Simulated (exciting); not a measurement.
# Yb (Fm-3m) in exciting: runs at scaled volumes

Single points of Yb at other volumes, in PBE.

Everything below comes from runs of exciting sodium. Logs are shortened: lines on timing, memory, paths and dates and some standing lists are left out, and cuts for length are marked.

### 1 The crystal as given

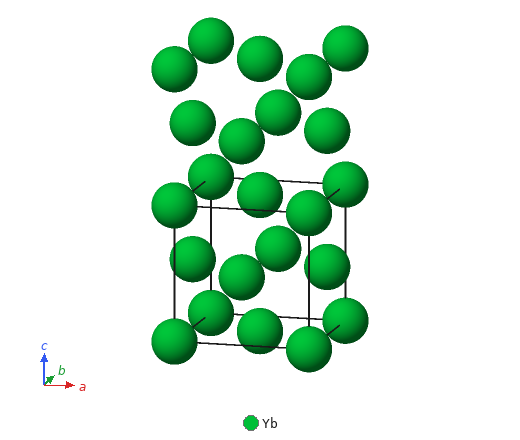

The structure, seen slightly off an axis (ytterbium green).

### 2 Equation of state, PBE, collinear spin, ferromagnetic start, 38.80 Å³/atom (volume scaled by 0.94)

input.xml

```xml
<input>
  <title>Yb</title>
  <structure speciespath="./" tshift="false">
    <crystal scale="1">
      <basevect>0.000000000000 5.077888086327 5.077888086327</basevect>
      <basevect>5.077888086327 0.000000000000 5.077888086327</basevect>
      <basevect>5.077888086327 5.077888086327 0.000000000000</basevect>
    </crystal>
    <species speciesfile="Yb.xml" rmt="2.3">
      <atom coord="0.000000000000 0.000000000000 0.000000000000" bfcmt="0 0 -8"/>
    </species>
  </structure>
  <groundstate do="fromscratch" ngridk="8 8 8" rgkmax="9.5" gmaxvr="14" lmaxapw="10" lmaxmat="10" lmaxvr="8" xctype="GGA_PBE" stype="Fermi Dirac" swidth="0.00183747" nempty="22" ValenceRelativity="iora*" epsengy="1e-05" epspot="1e-05" maxscl="90" outputlevel="normal">
    <spin reducebf="0.5"/>
  </groundstate>
</input>
```

Potentials or basis: all-electron LAPW+lo, shipped species files, valence relativity iora*.

On the command line:

```
OMP_NUM_THREADS=1 exciting_smp
```

INFO.OUT:

```text
================================================================================
EXCITING SODIUM started
[... 10 lines left out ...]

 Lattice vectors (cartesian) :
      0.0000000000      5.0778880863      5.0778880863
      5.0778880863      0.0000000000      5.0778880863
      5.0778880863      5.0778880863      0.0000000000

 Reciprocal lattice vectors (cartesian) :
     -0.6186809556      0.6186809556      0.6186809556
      0.6186809556     -0.6186809556      0.6186809556
      0.6186809556      0.6186809556     -0.6186809556

 Unit cell volume                           :     261.8661545934
 Brillouin zone volume                      :       0.9472404474

 Species :    1 (Yb)
     parameters loaded from                 :    Yb.xml
     name                                   :    ytterbium
     nuclear charge                         :     -70.00000000
     electronic charge                      :      70.00000000
     atomic mass                            :  315432.62340000
     muffin-tin radius                      :       2.30000000
     # of radial points in muffin-tin       :     450

     atomic positions (lattice) :
       1 :   0.00000000  0.00000000  0.00000000

     magnetic fields (cartesian) :
       1 :   0.00000000  0.00000000 -8.00000000

 Total number of atoms per unit cell        :       1

 Spin treatment                             :    spin-polarised
 Global magnetic field (cartesian) :        0.00000000   0.00000000   0.00000000
 collinear magnetisation in z-direction

 Number of Bravais lattice symmetries       :      48
 Number of crystal symmetries               :      48

 k-point grid                               :       8    8    8
 Total number of k-points                   :      29
 k-point set is reduced with crystal symmetries

 R^MT_min * |G+k|_max (rgkmax)              :       9.50000000
 Species with R^MT_min                      :       1 (Yb)
 Maximum |G+k| for APW functions            :       4.13043478
 Maximum |G| for potential and density      :      14.00000000

 G-vector grid sizes                        :      36    36    36
 Total number of G-vectors                  :   12051

 Maximum angular momentum used for
     APW functions                          :      10
     computing H and O matrix elements      :      10
     potential and density                  :       8
     inner part of muffin-tin               :       2

 Total nuclear charge                       :     -70.00000000
 Total electronic charge                    :      70.00000000
 Total core charge                          :      46.00000000
 Total valence charge                       :      24.00000000

 Number of empty states                     :      22
 Total number of valence states             :      70

 Maximum Hamiltonian size                   :     351
 Maximum number of plane-waves              :     331
 Total number of local-orbitals             :      20

 Exchange-correlation type                  :      20
[... 23 lines left out ...]
+ SCF iteration number :    1                                                  +
++++++++++++++++++++++++++++++++++++++++++++++++++++++++++++++++++++++++++++++++
 Total energy                               :    -13868.67359791
 _______________________________________________________________
 Fermi energy                               :         0.27853464
 Kinetic energy                             :     15761.19914785
 Coulomb energy                             :    -29340.71085302
 Exchange energy                            :      -285.08442652
 Correlation energy                         :        -4.07746623
 No external B-field energy in total energy

 DOS at Fermi energy (states/Ha/cell)       :       639.78109865

 Electron charges :
     core                                   :        46.00000000
     core leakage                           :         0.00004308
     valence                                :        24.00000000
     interstitial                           :         4.87303349
     charge in muffin-tin spheres :
                  atom     1    Yb          :        65.12696651
     total charge in muffin-tins            :        65.12696651
     total charge                           :        70.00000000

 Moments :
     interstitial                           :         0.13196926
     moment in muffin-tin spheres :
                  atom     1    Yb          :         3.25029534
     total moment in muffin-tins            :         3.25029534
     total moment                           :         3.38226460
[... 715 lines left out ...]
 Electron charges :
     core                                   :        46.00000000
     core leakage                           :         0.00004101
     valence                                :        24.00000000
     interstitial                           :         2.55552553
     charge in muffin-tin spheres :
                  atom     1    Yb          :        67.44447447
     total charge in muffin-tins            :        67.44447447
     total charge                           :        70.00000000

 Moments :
     interstitial                           :        -0.00000014
     moment in muffin-tin spheres :
                  atom     1    Yb          :         0.00000038
     total moment in muffin-tins            :         0.00000038
     total moment                           :         0.00000024

 RMS change in effective potential (target) :  0.176857E-07  ( 0.100000E-04)
 Absolute change in total energy   (target) :  0.455469E-05  ( 0.100000E-04)
 Charge distance                   (target) :  0.178775E-08  ( 0.100000E-04)

++++++++++++++++++++++++++++++++++++++++++++++++++++++++++++++++++++++++++++++++
| Convergency criteria checked for the last 2 iterations                       +
| Convergence targets achieved. Performing final SCF iteration                 +
++++++++++++++++++++++++++++++++++++++++++++++++++++++++++++++++++++++++++++++++
 Total energy                               :    -14075.93116305
 _______________________________________________________________
 Fermi energy                               :         0.20412124
 Kinetic energy                             :     15638.51173581
 Coulomb energy                             :    -29419.78749077
 Exchange energy                            :      -290.50344167
 Correlation energy                         :        -4.15196641
 No external B-field energy in total energy

 DOS at Fermi energy (states/Ha/cell)       :        25.04568239

 Electron charges :
     core                                   :        46.00000000
     core leakage                           :         0.00004101
     valence                                :        24.00000000
     interstitial                           :         2.55552563
     charge in muffin-tin spheres :
                  atom     1    Yb          :        67.44447437
     total charge in muffin-tins            :        67.44447437
     total charge                           :        70.00000000

 Moments :
     interstitial                           :        -0.00000004
     moment in muffin-tin spheres :
                  atom     1    Yb          :         0.00000017
     total moment in muffin-tins            :         0.00000017
     total moment                           :         0.00000013

++++++++++++++++++++++++++++++++++++++++++++++++++++++++++++++++++++++++++++++++
[... 12 lines left out ...]
| EXCITING SODIUM stopped                                                      =
================================================================================
```

WARNINGS.OUT:

```text
Inversion symmetry is present. Consider using input%groundstate%solver%type = "inversionsymmetry"
 Warning (APW_basis_size): Automatic computation of the attribute APWprecision is not possible, because a predefined rgkmax value for the given atomic number 70 does not exist.
```

Wall time 2.6 min (1 thread of Arm Neoverse V1, shared host); peak memory 0.12 GiB.

What came out:

| Item | Value |
| --- | --- |
| Free energy | -383025.6100 eV |
| Band gap on the k mesh | none (metal or under the smearing width) |
| Net moment | 0.00 μB per cell |
| All electrons inside the program's atomic spheres | Yb 67.44 (radii Yb 2.3 bohr) |

Caveat: the log's total energy holds no entropy term; the free energy is that total less TS from the occupations; spin-orbit coupling is left out, which moves the levels of the heavy elements.

### 3 Equation of state, PBE, collinear spin, ferromagnetic start, 39.63 Å³/atom (volume scaled by 0.96)

input.xml: that of step 2 with these lines changed.

```diff
@@ -4,5 +4,5 @@
     <crystal scale="1">
-      <basevect>0.000000000000 5.077888086327 5.077888086327</basevect>
-      <basevect>5.077888086327 0.000000000000 5.077888086327</basevect>
-      <basevect>5.077888086327 5.077888086327 0.000000000000</basevect>
+      <basevect>0.000000000000 5.113649039766 5.113649039766</basevect>
+      <basevect>5.113649039766 0.000000000000 5.113649039766</basevect>
+      <basevect>5.113649039766 5.113649039766 0.000000000000</basevect>
     </crystal>
```

Potentials or basis: all-electron LAPW+lo, shipped species files, valence relativity iora*.

On the command line:

```
OMP_NUM_THREADS=1 exciting_smp
```

It took 2.7 min on 1 thread of Arm Neoverse V1, shared host; peak memory 0.12 GiB.

Results (log left out):

- Free energy: -383025.6020 eV
- Band gap on the k mesh: none (metal or under the smearing width)
- Net moment: 0.00 μB per cell
- All electrons inside the program's atomic spheres: Yb 67.44 (radii Yb 2.3 bohr)

Caveat: the log's total energy holds no entropy term; the free energy is that total less TS from the occupations; spin-orbit coupling is left out, which moves the levels of the heavy elements.

### 4 Equation of state, PBE, collinear spin, ferromagnetic start, 40.46 Å³/atom (volume scaled by 0.98)

input.xml: that of step 3 with these lines changed.

```diff
@@ -4,5 +4,5 @@
     <crystal scale="1">
-      <basevect>0.000000000000 5.113649039766 5.113649039766</basevect>
-      <basevect>5.113649039766 0.000000000000 5.113649039766</basevect>
-      <basevect>5.113649039766 5.113649039766 0.000000000000</basevect>
+      <basevect>0.000000000000 5.148916699475 5.148916699475</basevect>
+      <basevect>5.148916699475 0.000000000000 5.148916699475</basevect>
+      <basevect>5.148916699475 5.148916699475 0.000000000000</basevect>
     </crystal>
```

On the command line:

```
OMP_NUM_THREADS=1 exciting_smp
```

Wall time 2.8 min (1 thread of Arm Neoverse V1, shared host); peak memory 0.12 GiB.

The run converged. Its results:

```
Free energy                                       : -383025.5927 eV
Band gap on the k mesh                            : none (metal or under the smearing width)
Net moment                                        : 0.00 μB per cell
All electrons inside the program's atomic spheres : Yb 67.44 (radii Yb 2.3 bohr)
```

Caveat: the log's total energy holds no entropy term; the free energy is that total less TS from the occupations; spin-orbit coupling is left out, which moves the levels of the heavy elements.

### 5 Equation of state, PBE, collinear spin, ferromagnetic start, 41.28 Å³/atom

input.xml: that of step 4 with these lines changed.

```diff
@@ -4,5 +4,5 @@
     <crystal scale="1">
-      <basevect>0.000000000000 5.148916699475 5.148916699475</basevect>
-      <basevect>5.148916699475 0.000000000000 5.148916699475</basevect>
-      <basevect>5.148916699475 5.148916699475 0.000000000000</basevect>
+      <basevect>0.000000000000 5.183707732461 5.183707732461</basevect>
+      <basevect>5.183707732461 0.000000000000 5.183707732461</basevect>
+      <basevect>5.183707732461 5.183707732461 0.000000000000</basevect>
     </crystal>
```

On the command line:

```
OMP_NUM_THREADS=1 exciting_smp
```

Wall time 2.9 min (1 thread of Arm Neoverse V1, shared host); peak memory 0.12 GiB.

Results (log left out):

* Free energy: -383025.5822 eV
* Band gap on the k mesh: none (metal or under the smearing width)
* Net moment: 0.00 μB per cell
* All electrons inside the program's atomic spheres: Yb 67.44 (radii Yb 2.3 bohr)

Caveat: the log's total energy holds no entropy term; the free energy is that total less TS from the occupations; spin-orbit coupling is left out, which moves the levels of the heavy elements.

### 6 Equation of state, PBE, collinear spin, ferromagnetic start, 42.11 Å³/atom (volume scaled by 1.02)

input.xml: that of step 5 with these lines changed.

```diff
@@ -4,5 +4,5 @@
     <crystal scale="1">
-      <basevect>0.000000000000 5.183707732461 5.183707732461</basevect>
-      <basevect>5.183707732461 0.000000000000 5.183707732461</basevect>
-      <basevect>5.183707732461 5.183707732461 0.000000000000</basevect>
+      <basevect>0.000000000000 5.218037923228 5.218037923228</basevect>
+      <basevect>5.218037923228 0.000000000000 5.218037923228</basevect>
+      <basevect>5.218037923228 5.218037923228 0.000000000000</basevect>
     </crystal>
```

Potentials or basis: all-electron LAPW+lo, shipped species files, valence relativity iora*.

On the command line:

```
OMP_NUM_THREADS=1 exciting_smp
```

It took 2.9 min on 1 thread of Arm Neoverse V1, shared host; peak memory 0.13 GiB.

Results (log left out):

```
Free energy                                       : -383025.5709 eV
Band gap on the k mesh                            : none (metal or under the smearing width)
Net moment                                        : 0.00 μB per cell
All electrons inside the program's atomic spheres : Yb 67.44 (radii Yb 2.3 bohr)
```

Caveat: the log's total energy holds no entropy term; the free energy is that total less TS from the occupations; spin-orbit coupling is left out, which moves the levels of the heavy elements.

### 7 Equation of state, PBE, collinear spin, ferromagnetic start, 42.93 Å³/atom (volume scaled by 1.04)

input.xml: that of step 6 with these lines changed.

```diff
@@ -4,5 +4,5 @@
     <crystal scale="1">
-      <basevect>0.000000000000 5.218037923228 5.218037923228</basevect>
-      <basevect>5.218037923228 0.000000000000 5.218037923228</basevect>
-      <basevect>5.218037923228 5.218037923228 0.000000000000</basevect>
+      <basevect>0.000000000000 5.251922235762 5.251922235762</basevect>
+      <basevect>5.251922235762 0.000000000000 5.251922235762</basevect>
+      <basevect>5.251922235762 5.251922235762 0.000000000000</basevect>
     </crystal>
```

On the command line:

```
OMP_NUM_THREADS=1 exciting_smp
```

Run time: 3.2 min. Hardware: 1 thread of Arm Neoverse V1, shared host; peak memory 0.13 GiB.

Results (log left out):

```yaml
Free_energy: -383025.5586 eV
Band_gap_on_the_k_mesh: none (metal or under the smearing width)
Net_moment: 0.00 μB per cell
All_electrons_inside_the_program's_atomic_spheres: Yb 67.43 (radii Yb 2.3 bohr)
```

Caveat: the log's total energy holds no entropy term; the free energy is that total less TS from the occupations; spin-orbit coupling is left out, which moves the levels of the heavy elements.

(Continued in part 2 of 2.)
